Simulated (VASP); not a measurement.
The VASP input:

INCAR:
```
  PREC = Accurate
  ENCUT = 520
  EDIFF = 1E-7
  ISMEAR = -1
  SIGMA = 0.05
  LREAL = False
  LASPH = True
  NELM = 80
  ALGO = Normal
  ISIF = 2
  LWAVE = False
  LCHARG = False
  METAGGA = MS2
  LMIXTAU = True
  NBANDS = 35
```

KPOINTS:
```
Automatic mesh
0
Gamma
  6 6 8
```

POSCAR:
```
SnO2
1.0
    4.7380000000      0.0000000000      0.0000000000
    0.0000000000      4.7380000000      0.0000000000
    0.0000000000      0.0000000000      3.1865000000
Sn O
2 4
Direct
    0.5000000000      0.5000000000      0.5000000000
    0.0000000000      0.0000000000      0.0000000000
    0.8071000000      0.1929000000      0.5000000000
    0.6929000000      0.6929000000      0.0000000000
    0.1929000000      0.8071000000      0.5000000000
    0.3071000000      0.3071000000      0.0000000000
```

KPOINTS_OPT:
```
path GXMGZRAZ,XR,MA
10
line-mode
reciprocal
 0.0000000000  0.0000000000  0.0000000000  G
 0.0000000000  0.5000000000  0.0000000000  X

 0.0000000000  0.5000000000  0.0000000000  X
 0.5000000000  0.5000000000  0.0000000000  M

 0.5000000000  0.5000000000  0.0000000000  M
 0.0000000000  0.0000000000  0.0000000000  G

 0.0000000000  0.0000000000  0.0000000000  G
 0.0000000000  0.0000000000  0.5000000000  Z

 0.0000000000  0.0000000000  0.5000000000  Z
 0.0000000000  0.5000000000  0.5000000000  R

 0.0000000000  0.5000000000  0.5000000000  R
 0.5000000000  0.5000000000  0.5000000000  A

 0.5000000000  0.5000000000  0.5000000000  A
 0.0000000000  0.0000000000  0.5000000000  Z

 0.0000000000  0.5000000000  0.0000000000  X
 0.0000000000  0.5000000000  0.5000000000  R

 0.5000000000  0.5000000000  0.0000000000  M
 0.5000000000  0.5000000000  0.5000000000  A
```

System: rutile-type SnO₂, space group P4_2/mnm, 6 atoms in the cell.

Method: MS2, VASP PAW PBE potentials, release 64 (Sn_d, O), no spin polarisation, no spin-orbit coupling, 6×6×8 k mesh, 520 eV cutoff, Fermi-Dirac smearing of 0.05 eV (VASP 6.6.1).

What will the band structure look like? The path is Γ–X–M–Γ–Z–R–A–Z|X–R|M–A.

The bands leave a gap. The gap along this path is 1.64 eV and direct: both edges lie at Γ. The top valence level at Γ is a single band, not degenerate (spin aside). The top valence band spans 1.3 eV and the lowest conduction band 5.5 eV. The direct gaps are 6.28 eV at M, 7.78 eV at R and 1.64 eV at Γ.

The PAW data sets were made with another functional. LDA, GGA and most meta-GGA functionals understate gaps. The cell is at 4 GPa in this functional.

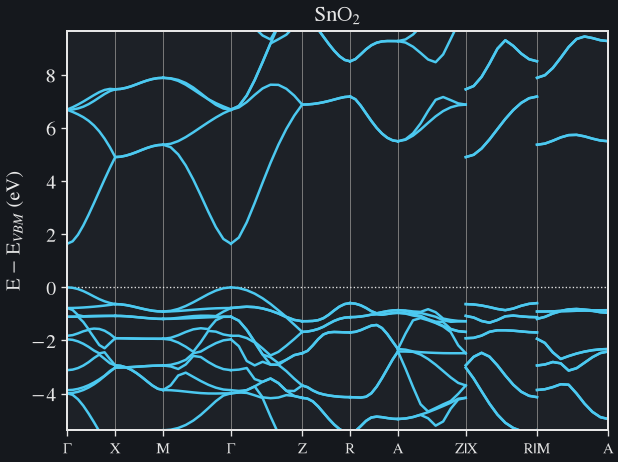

Band structure. Energies are counted from the top of the valence band.

Run time: the MS2 band structure behind this (6 atoms in its input) needed 7.5 min of wall time on one MPI rank of Intel Xeon Platinum 8488C (Sapphire Rapids). Command: `mpirun -np 1 vasp_std > vasp.out`. The host was shared with other jobs, which can slow a run.
